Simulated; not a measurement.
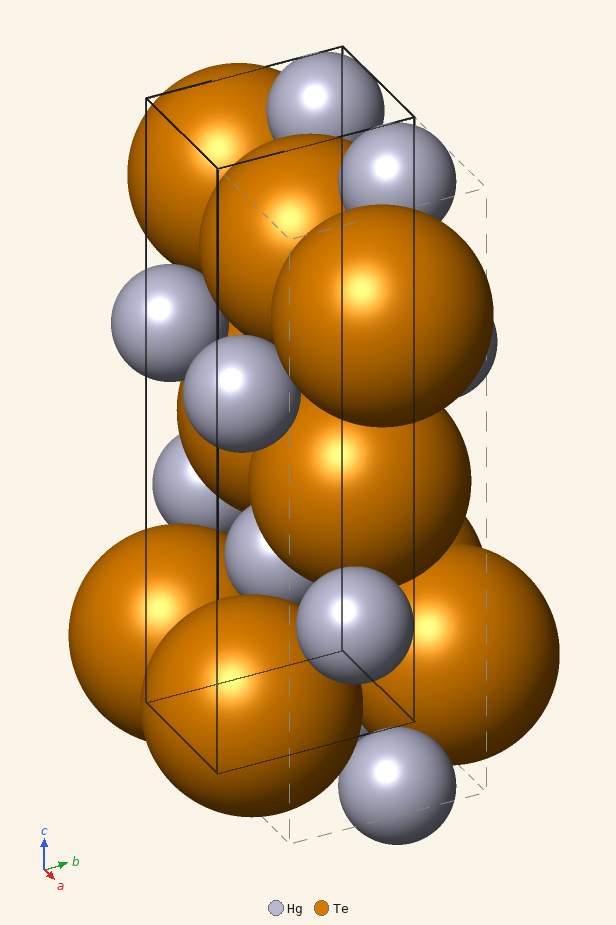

Drawn in the space-filling manner and seen slightly off an axis. The drawing covers 2×1×1 cells, and the solid lines enclose one conventional unit cell.

It has the composition HgTe. It takes space group P3_221 (No. 154) on a primitive hexagonal lattice. The cell has 6 atoms, namely 3 Hg, 3 Te. Hg bonds to four Te. Te bonds to four Hg.

It goes back to a structure listed in the Materials Project. Earlier steps of the study may have refined or changed the cell and positions. The program was used for an electronic-structure calculation on it.

The HSE06 single point behind this (6 atoms in its input) took 60 s of wall time on one NVIDIA H100 GPU, with 2 threads of AMD EPYC 7R13 (Zen 3). The host was shared with other jobs. The program was a development build.
